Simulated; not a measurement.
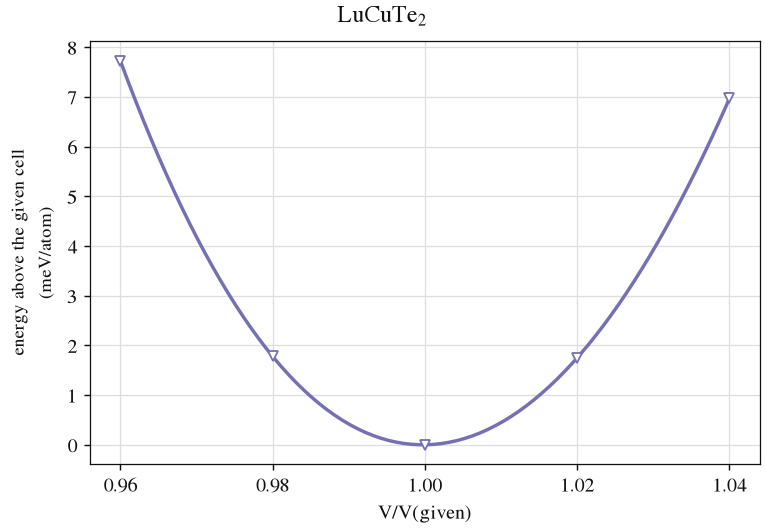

The plot gives the computed energy above the given cell against V/V(given) for LuCuTe₂, space group P-3m1 (No. 164).

Starting cell:
```
Cu Lu Te
1.0
     4.09639    0.00000    0.00000
    -2.04820    3.54758    0.00000
     0.00000    0.00000    6.52893
Cu Lu Te
1 1 2
Direct
  0.00000 0.00000 0.50000
  0.00000 0.00000 0.00000
  0.33333 0.66667 0.27585
  0.66667 0.33333 0.72415
```

Computed with an electronic-structure code: plane-wave density functional theory, PAW datasets, Gaussian smearing 0.05 eV: equation of state, the given zero-pressure cell scaled in volume with shape and atoms relaxed (as far as symmetry leaves them free). Level: revPBE with D3(BJ), no spin polarisation. The state reached is without moments.

- exact exchange fraction: 0
- fraction rule: fixed
- exchange screening: 0 1/Å
- wave cutoff: 420 eV
- k mesh: 6×6×4

V(given) is 23.72 Å³/atom.

From this curve and the settings, what does the calculation give for the pressure at the same points?

The pressure falls from 2.80 GPa at V/V(given) 0.96 to −2.32 GPa at 1.04, and changes sign near 1.00.

```json
{"V/V(given)": "0.96", "pressure (GPa)": "2.80"}
{"V/V(given)": "0.98", "pressure (GPa)": "1.26"}
{"V/V(given)": "1.00", "pressure (GPa)": "0.00"}
{"V/V(given)": "1.02", "pressure (GPa)": "-1.21"}
{"V/V(given)": "1.04", "pressure (GPa)": "-2.32"}
```

Caveats: a gap on the mesh alone may be smaller or close between its points; no spin-orbit coupling, which matters for these elements.

Run times: 5 of the runs behind this (inputs of 4 atoms) took 5 to 11 s of wall time each (median 9.5 s), on 4 threads of Arm Neoverse V1. Launch command: `dft run input.yaml --threads 4 --pin off --max-ram 6144MiB --backend cpu --events-out ev --progress --plain --runs-dir out`. The hosts were shared with other jobs. The program was a development build.
